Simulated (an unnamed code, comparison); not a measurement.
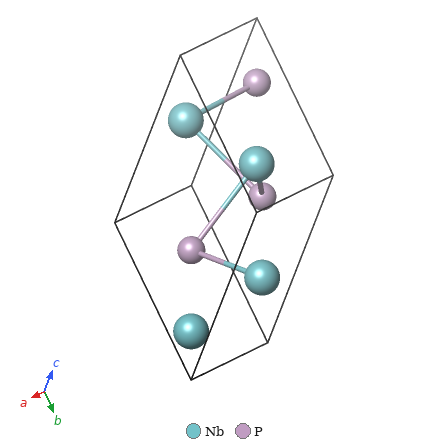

System: NbP, space group I4_1md (No. 109). The picture shows the cell.

The given structure:
```xyz
4
Lattice="-1.6749 1.6749 5.7401 1.6749 -1.6749 5.7401 1.6749 1.6749 -5.7401" Properties=species:S:1:pos:R:3 pbc="T T T"
Nb    0.0000    0.0000    8.6088
Nb    1.6749    0.0000    5.7387
P     0.0000    0.0000    3.8200
P     1.6749    0.0000    0.9500
```

Computed with the unnamed code: density functional and related methods for the ideal system with static nuclei, beside a published experiment.

- measurement temperature: 300 K
- method: PBEsol
- wave cutoff: 420 eV
- k mesh: 18x18x18

The measurement: polarized micro-Raman; bulk crystal.

Where a cell is printed it is the start; the values come from the cell relaxed at the level named.

Describe the result: the comparison of calculated and measured values of the phonon frequency. The cases: A1 no.1; B1 no.1; B1 no.2; E no.1; E no.2; E no.3.

The mean deviation, computed less measured, is 0.9 cm⁻¹ and the mean absolute deviation 3.6 cm⁻¹. The largest miss is that of E no.3: 379.7 computed against 368.8 cm⁻¹ measured. The values, computed (measured): A1 no.1 374.9 (375.5); B1 no.1 253.6 (259.2); B1 no.2 387.4 (389.2); E no.1 187.1 (184.5); E no.2 332.7 (332.7); E no.3 379.7 (368.8).

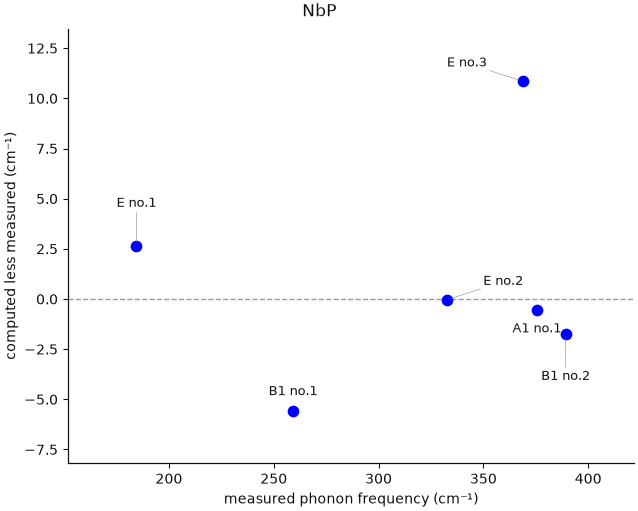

The deviations are plotted against the measured values.

Notes kept with the whole set of runs made for this paper; some concern runs or levels that aren't shown here:
- Warning in the output of PBE, cutoff lowered to 240 eV gamma on 18×18×18: Warning: basis.ecutwfc = 240 eV is below the records' recommended 420 eV, and the density's cutoff is lower with it unless basis.ecutrho_ratio is high enough to keep the records' density cutoff: compare with a run at a higher cutoff
- The crystal is metallic or has a gap under 0.25 eV in these runs, so it is treated with smearing and without the long-range dipole term; phonons and elastic constants depend on mesh and smearing, which were not converged separately.
- The levels marked 'coarse k mesh' or 'cutoff lowered' are unconverged on purpose, to show what the saving costs.
- The runs used are flagged as follows: the cutoff lies below the one recommended for the datasets (PBE, cutoff lowered to 240 eV gamma on 18×18×18).

Timing: 13 of the runs behind this (unnamed code) needed 17 s to 18 min of wall time each (median 4.8 min), on 1 to 4 threads of various AMD EPYC, Arm Neoverse and Intel Xeon processors. For example: PBEsol cell relaxation (4 atoms), 2.4 min on 2 threads; PBE cell relaxation (3 runs, 4 atoms), 17 s to 3.1 min each on 1 to 2 threads; PBEsol phonon run, 7.5 min on 2 threads; PBE phonon run (3 runs), 7 to 18 min each on 1 to 2 threads; PBE+D3(BJ) cell relaxation (4 atoms), 10 min on 2 threads. Launch command of the longest: `dft run input.yaml --threads 1 --pin off --max-ram 2560MiB --backend cpu --events-out ev --progress --plain --runs-dir out`. This isn't a like-for-like benchmark. The hosts were shared, so the times are rough. The unnamed code was a development build.
